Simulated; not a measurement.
# Calculations on Sn8S15

### Relaxation

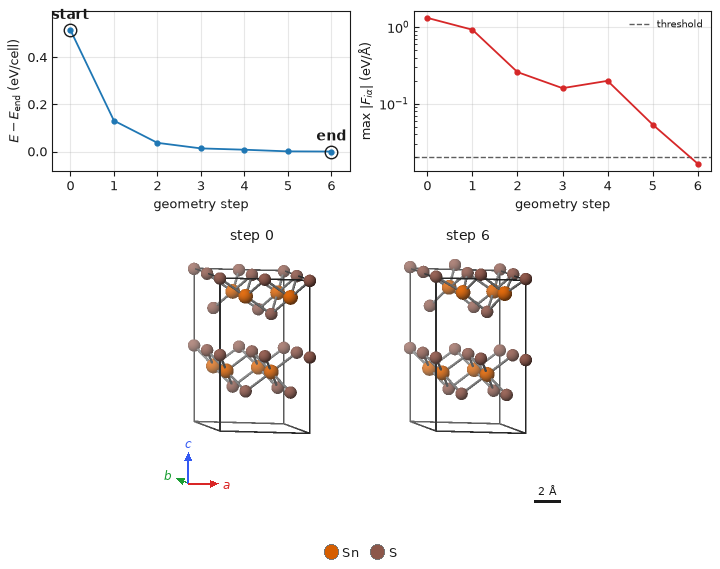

First and last geometry of a relaxation of a defect cell of composition Sn$_{8}$S$_{15}$ (cell charge +2), with the history of the run. Style: ball-and-stick. Shown: the cell of the calculation, slightly off an axis.

Case: S vacancy after atom 13 has jumped, atoms relaxed.

The calculation used DFT PBEsol, scalar-relativistic, plane waves, PAW. Settings: plane-wave cutoff 420 eV; k-point mesh 6 × 6 × 2; occupations gaussian; smearing width 0.05 eV; no spin polarisation; atoms relaxed in a fixed cell; force threshold 0.02 eV/Å; at most 50 steps.

What do the curves and the structures tell?

It converged. The energy falls by 0.516 eV per cell of the calculation in 6 geometry steps. Largest force component: 1.3 eV/Å at the start, 0.017 eV/Å at the end. The atom that moves furthest is an S atom (0.40 Å along +c). By element the largest moves are S 0.40 Å, Sn 0.35 Å. The cell stays as it was. Near-neighbour distances that change, for instance: S–Sn 2.572 → 2.506 Å, S–Sn 2.572 → 2.622 Å, S–Sn 2.572 → 2.533 Å, S–Sn 2.572 → 2.562 Å. Bond angles that change, for instance: Sn–S–Sn 90.4° → 101.1°, S–Sn–S 180.0° → 170.4°, Sn–S–Sn 90.4° → 82.2°.

Limits of the set-up: the periodic images lie only 7.3 Å apart, so the values are limited by the cell's size; the cell is charged, on a uniform background, and energies carry no finite-size correction.

### Relaxation

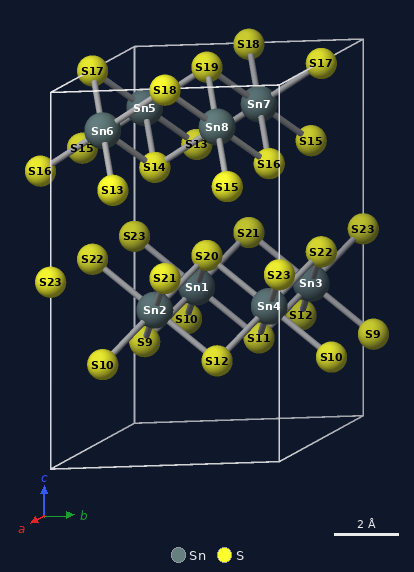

Starting structure of a defect cell of composition Sn$_{8}$S$_{15}$ (cell charge +2). A ball-and-stick model of the cell of the calculation, seen slightly off an axis.

Case: S vacancy, atoms relaxed.

Level of theory: DFT PBEsol, scalar-relativistic, plane waves, PAW.

The input:
```yaml
crystal:
  lattice:
    - [3.6512249347, -6.3241070968, 0.0]
    - [-7.3024498695, 1.0e-10, 0.0]
    - [0.0, 0.0, -12.1616564084]
  atoms:
    - { symbol: Sn, position: [0.1666666667, 0.3333333333, 0.3749804198] }
    - { symbol: Sn, position: [0.6666666667, 0.3333333333, 0.3749804198] }
    - { symbol: Sn, position: [0.1666666667, 0.8333333333, 0.3749804198] }
    - { symbol: Sn, position: [0.6666666667, 0.8333333333, 0.3749804198] }
    - { symbol: Sn, position: [0.3333333333, 0.1666666667, 0.8749804198] }
    - { symbol: Sn, position: [0.8333333333, 0.1666666667, 0.8749804198] }
    - { symbol: Sn, position: [0.3333333333, 0.6666666667, 0.8749804198] }
    - { symbol: Sn, position: [0.8333333333, 0.6666666667, 0.8749804198] }
    - { symbol: S, position: [0.3333333333, 0.1666666667, 0.2538302146] }
    - { symbol: S, position: [0.8333333333, 0.1666666667, 0.2538302146] }
    - { symbol: S, position: [0.3333333333, 0.6666666667, 0.2538302146] }
    - { symbol: S, position: [0.8333333333, 0.6666666667, 0.2538302146] }
    - { symbol: S, position: [0.1666666667, 0.3333333333, 0.7538302146] }
    - { symbol: S, position: [0.6666666667, 0.3333333333, 0.7538302146] }
    - { symbol: S, position: [0.1666666667, 0.8333333333, 0.7538302146] }
    - { symbol: S, position: [0.6666666667, 0.8333333333, 0.7538302146] }
    - { symbol: S, position: [0.5, 0.0, 0.9961873656] }
    - { symbol: S, position: [0.0, 0.5, 0.9961873656] }
    - { symbol: S, position: [0.5, 0.5, 0.9961873656] }
    - { symbol: S, position: [0.5, 0.5, 0.4961873656] }
    - { symbol: S, position: [1.0, 0.5, 0.4961873656] }
    - { symbol: S, position: [0.5, 1.0, 0.4961873656] }
    - { symbol: S, position: [1.0, 1.0, 0.4961873656] }
total_charge: 2
basis:
  ecutwfc: 420
kpoints:
  mp_grid: { grid: [6, 6, 2] }
hamiltonian:
  xc: pbesol
scf:
  occupations: { method: gaussian, width: 0.05 }
output:
  forces: true
  stress: true
  eigenvalues: true
  write_density: true
  write_potential: true
  elf: true
  volumetric_format: npy
relax:
  adjacent_minimum: "off"
  f_tol: 0.02
  max_steps: 50
```

Launched with:
```bash
dft run input.yaml --threads 4 --pin off --max-ram 9216MiB --backend cpu --events-out ev --progress --plain --runs-dir out
```

> Predict the outcome.

The atom that moves furthest is S14 (0.44 Å along −c). By element the largest moves are S 0.44 Å, Sn 0.38 Å. The cell doesn't change. Near-neighbour distances that change, for instance: Sn5–S14 2.572 → 2.502 Å, Sn7–S13 2.572 → 2.622 Å, Sn5–S13 2.572 → 2.526 Å, Sn1–S20 2.572 → 2.587 Å. Bond angles that change, for instance: Sn6–S16–Sn8 90.4° → 101.8°, S15–Sn8–S19 180.0° → 170.0°, Sn5–S17–Sn6 90.4° → 81.9°. Over 6 accepted moves (7 points after the start) the energy falls by 0.535 eV per cell of the calculation. Largest force component: 1.3 eV/Å at the start, 0.0024 eV/Å at the end. The line search rejected the trial step at point 5 of the run, counted from 0. The run took 2.1 min on 4 threads of Intel(R) Xeon(R) 6975P-C (Granite Rapids) (shared host), peak memory 2 GiB.

History of the run:

```csv
step,"E − E(0), meV/atom","largest force component, eV/Å",note
0,0.00,1.3201,
1,-16.86,0.9559,
2,-21.27,0.2735,
3,-22.65,0.1483,
4,-22.81,0.2446,
5,-21.87,0.2464,rejected
6,-23.26,0.0457,
7,-23.28,0.0024,
```

The end point in the same view:

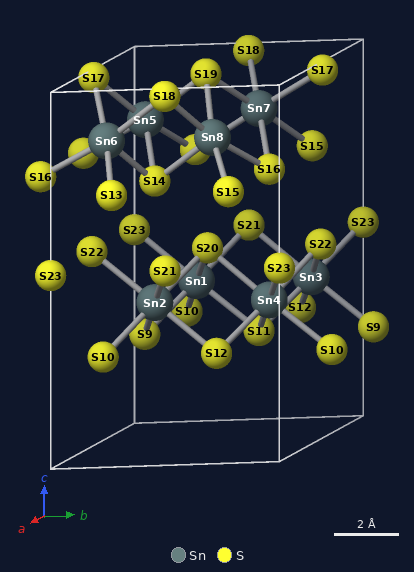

Limits of the set-up: the periodic images lie only 7.3 Å apart, so the values are limited by the cell's size; the cell is charged, on a uniform background, and energies carry no finite-size correction.

### Vacancy jump

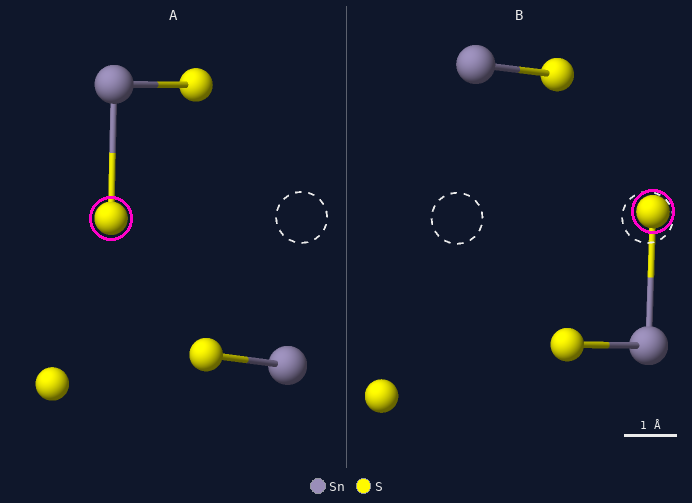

A vacancy jump of sulfur in SnS2 (P6_3mc phase), in a cell of charge +2 (on a uniform background) with 23 atoms, whose images lie 7.3 Å apart. One frame is the relaxed vacancy; in the other the neighbouring S atom (ringed) was set half-way along its jump of 3.62 Å and all atoms were relaxed in the symmetry of that start. Dashed circles mark empty sites. The picture is a ball-and-stick view of the slice 3.8 Å thick through the jump, out to 4.6 Å from its middle, seen across the jump.

Computed with DFT PBEsol, scalar-relativistic, plane waves, PAW. Settings: plane-wave cutoff 420 eV; k-point mesh 6 × 6 × 2; occupations gaussian; smearing width 0.05 eV; no spin polarisation; atoms relaxed in a fixed cell; force threshold 0.02 eV/Å.

Question: What does the half-way point cost?

Answer: Frame B is the half-way start after relaxation. It lies 0.01 eV below the relaxed vacancy. The atom slides 0.53 of the jump length along the path, so the half-way point isn't stationary and this energy isn't the barrier. There it has 3 Sn as nearest neighbours, the closest at 2.53 Å. Both cells are metallic on the mesh.

Limits of the set-up: the periodic images lie only 7.3 Å apart, so the values are limited by the cell's size; the cell is charged, on a uniform background, and energies carry no finite-size correction.
